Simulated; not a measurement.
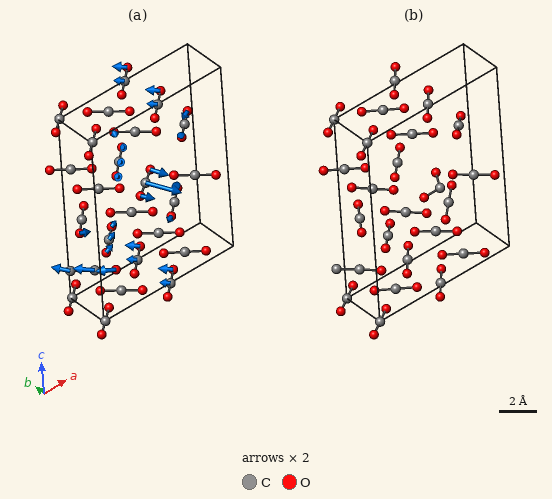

The structure of a defect cell of composition C17O31 (cell charge −1) before (left) and after (right) a relaxation, at one scale. The blue arrows give the displacements, magnified 2 times.

The picture is a ball-and-stick view of the cell of the calculation (origin shifted), seen slightly off an axis.

Case: C on a O site (f), charge -1, atoms relaxed at the host's cell.

All numbers below come from DFT PBE+D3(BJ), scalar-relativistic, plane waves, PAW. Set-up: plane-wave cutoff 420 eV; k-point mesh 2 × 2 × 2; occupations gaussian; smearing width 0.01 eV; collinear spin; atoms relaxed in a fixed cell; force threshold 0.025 eV/Å; at most 45 steps.

What changed between the two?

The run was cut off at its time limit before the relaxation converged, so the last structure is only a point on the way. Over 15 accepted moves (16 points after the start) the energy falls by 1.759 eV per cell of the calculation. Largest force component: 4.5 eV/Å at the start, 0.41 eV/Å at the end. The line search rejected the trial step at point 14 of the run, counted from 0. A C atom moves most: 1.05 Å roughly along [3 −2 −2]. Largest moves by element: C 1.05 Å, O 0.59 Å. The lattice vectors keep their values. Some distances before and after: C–C 3.039 → 1.444 Å, C–O 1.170 → 1.280 Å, C–C 1.356 → 1.268 Å, C–O 1.169 → 1.256 Å. New near contacts form: C–C (3.04 → 1.44 Å). Bond angles that change, for instance: O–C–O 178.6° → 126.1°, C–C–O 179.9° → 176.9°, O–C–O 179.8° → 177.0°. Cost: 15 min on 4 threads of Arm Neoverse V1, on a shared host, peak memory 3.3 GiB.

Limits of the set-up: the cell is charged, on a uniform background, and energies carry no finite-size correction.
